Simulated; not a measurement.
Given this structure:

```
CELL_PARAMETERS angstrom
4.91260 0.00000 0.00000
0.00000 9.61768 0.00000
0.00000 0.00000 5.26410
ATOMIC_POSITIONS crystal
Ta 0.75279 0.86904 0.33340
Ta 0.75279 0.39504 0.83340
Ta 0.75279 0.55298 0.33320
Ta 0.75279 0.07897 0.83320
Ta 0.75279 0.71091 0.83340
Ta 0.75279 0.23691 0.33340
Ta 0.24721 0.71091 0.16660
Ta 0.24721 0.23691 0.66660
Ta 0.24721 0.55298 0.66680
Ta 0.24721 0.07897 0.16680
Ta 0.24721 0.86904 0.66660
Ta 0.24721 0.39504 0.16660
N 0.50000 0.86898 0.00000
N 0.50000 0.39497 0.50000
N 0.50000 0.71098 0.50000
N 0.50000 0.23697 0.00000
N 0.00000 0.07897 0.50000
N 0.00000 0.55298 0.00000
```

Question: What crystal do these data define?

Answer: The structure is one of Ta2N. The structure has P2 (No. 3) symmetry and a primitive monoclinic lattice. One cell contains 12 Ta, 6 N, 18 atoms in all. Each N atom is coordinated by six Ta in a distorted octahedral arrangement at 2.13 to 2.53 Å. Some metal-metal contacts may not be counted. Taking every contact within bonding distance, one finds Ta 10 to 15 (mean 13.0). Some metal-metal contacts may not be counted. The bonds build a three-dimensional framework.

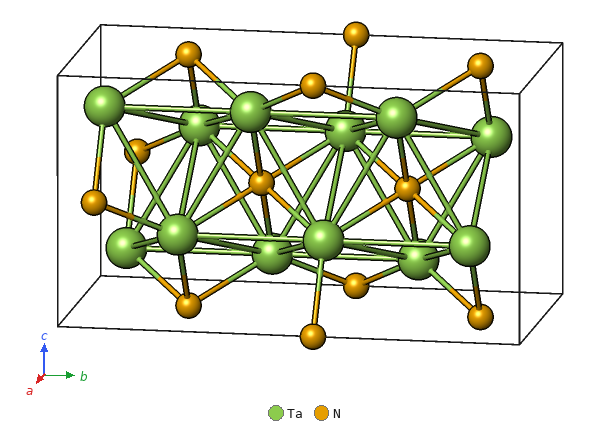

Ball-and-stick drawing of the structure, looking slightly off an axis. The edges of the conventional unit cell are marked.

The structure was taken from a structure listed in the Materials Project. The crystal was then opened or pressed together across a cut. It was run through an electronic-structure code as a DFT input.

At this level of theory the run's own cell isn't at rest (stretched, at -9 GPa and forces up to 1.9 eV/Å), so its distances can differ from those at equilibrium, the more so the softer the solid.

The PBEsol single point behind this (18 atoms in its input) took 1.7 min of wall time on 2 threads of Intel Xeon Platinum 8375C (Ice Lake), with a peak memory of 2 GiB. The command was `dft run input.yaml --threads 2 --pin off --max-ram 5120MiB --backend cpu --events-out ev --progress --plain --runs-dir out`. The host was shared, and the program was a development build.
